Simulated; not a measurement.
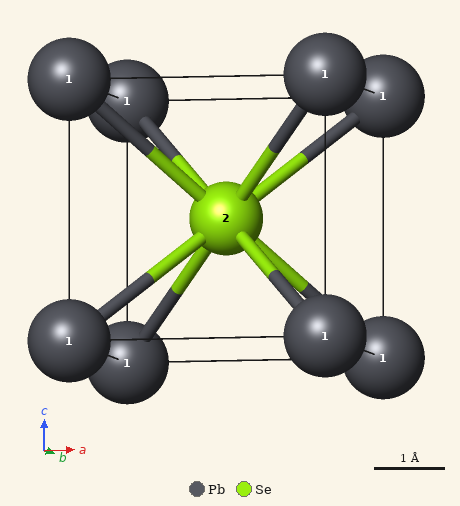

The starting point is a symmetric starting cell of PbSe. The picture is a ball-and-stick view of the cell of the calculation, seen from a free direction.

All numbers below come from an electronic-structure code, DFT r2SCAN, scalar-relativistic, plane waves, PAW. (plane-wave cutoff 500 eV; k-point mesh 12 × 12 × 12; occupations gaussian; smearing width 0.1 eV; no spin polarisation)

The variant: All lengths are scaled by +2.4 % (volume +7.4 %), the atoms keeping their fractional coordinates. No relaxation follows. The starting cell wasn't computed here and needn't be at equilibrium, so the pressure needn't be due to the change alone.

Q: Predict the response.

A: The pressure is −3.9 GPa (not all of it need come from the change, since the unchanged cell can be under pressure at this level too). All forces vanish by symmetry. Among the bonded contacts that change: Pb–Se 3.277 → 3.357 Å. The space group stays Pm-3m (No. 221).

The changed structure in the same view:

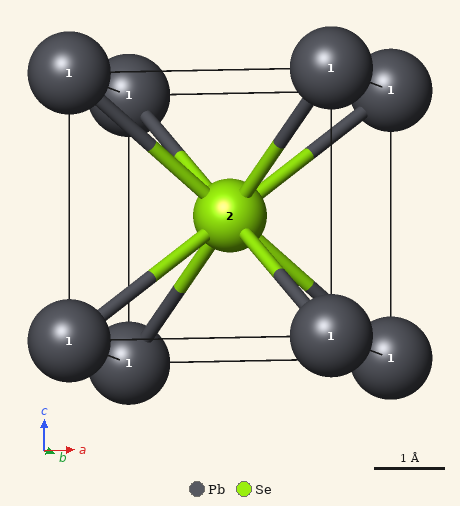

Cost: the r2SCAN single point behind this (2 atoms in its input) took 25 s of wall time on one thread (processor not recorded). Command: `dft run input.yaml --threads 1 --pin off --max-ram 1331MiB --backend cpu --events-out ev --progress --plain --runs-dir out`. The program was a development build.
